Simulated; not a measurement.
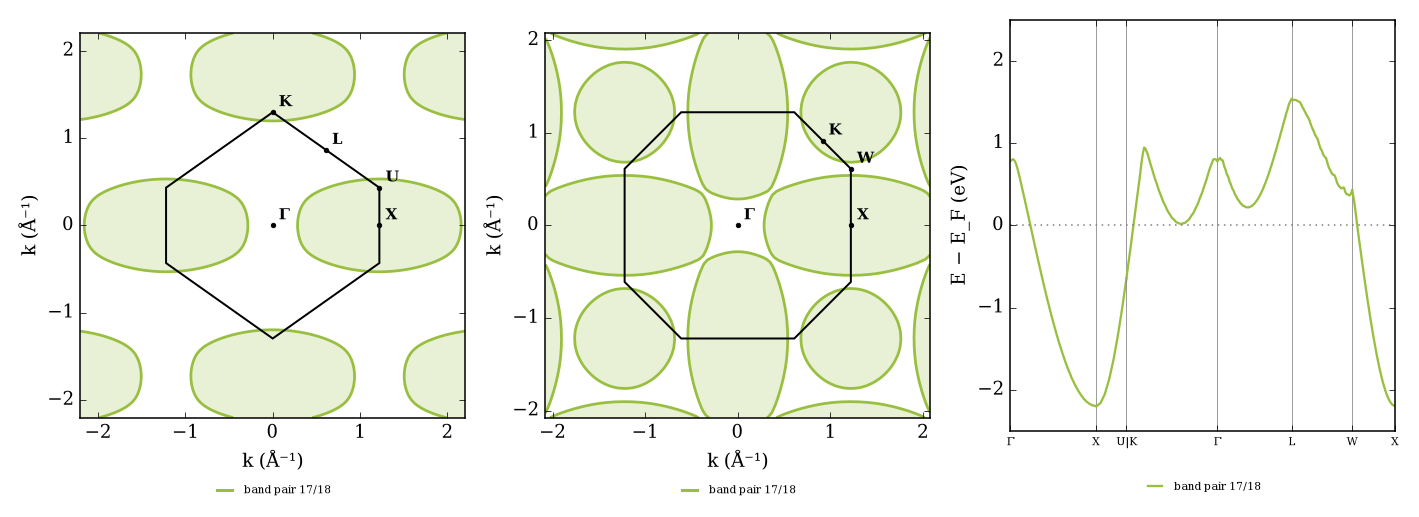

LaO in space group Fm-3m: cuts through the Fermi surface in the plane through Γ, X and L and the plane through Γ, X and W, filled states shaded, and the bands that cross the Fermi level.

Method: DFT LDA, spin-orbit coupling, plane waves, PAW; levels and slopes on a dense k mesh at the converged density. Non-magnetic. With an inversion centre and no moment every band is doubly degenerate; a pair is shown and named once. Mesh 28×28×28, interpolated with the band slopes. The geometry was not relaxed (residual pressure −7 GPa). The cell comes from a database of computed structures, not from a measurement.

Question: Give each band's level at the labelled points, in eV from the Fermi level.

Answer:
```
           band      Γ      X      L      W
band pair 17/18  +0.78  −2.20  +1.53  +0.43
```

Negative values are filled states.

Question: What are the full three-dimensional sheets?

Answer: Band pair 17/18: three electron pockets centred at X (each 17 % of the zone).
A pocket cut by a face of the zone is counted once with the part on the opposite face.
The shape of the surface of band pair 17/18 changes its kind within 0.04 eV of this level, so small parts may appear, vanish, join or separate.

Necks and pockets thinner than about two mesh steps aren't resolved, so separate pockets may in truth be joined.

Time and hardware: the run behind this (2 atoms in its input) took 2.3 min of wall time on one thread of Arm Neoverse V1, with a peak memory of 0.77 GiB. Command: `dft run input.yaml --threads 1 --pin off --max-ram 3072MiB --backend cpu --events-out ev --progress --plain --runs-dir out`. The host was shared, so the time is rough. The program was a development build.
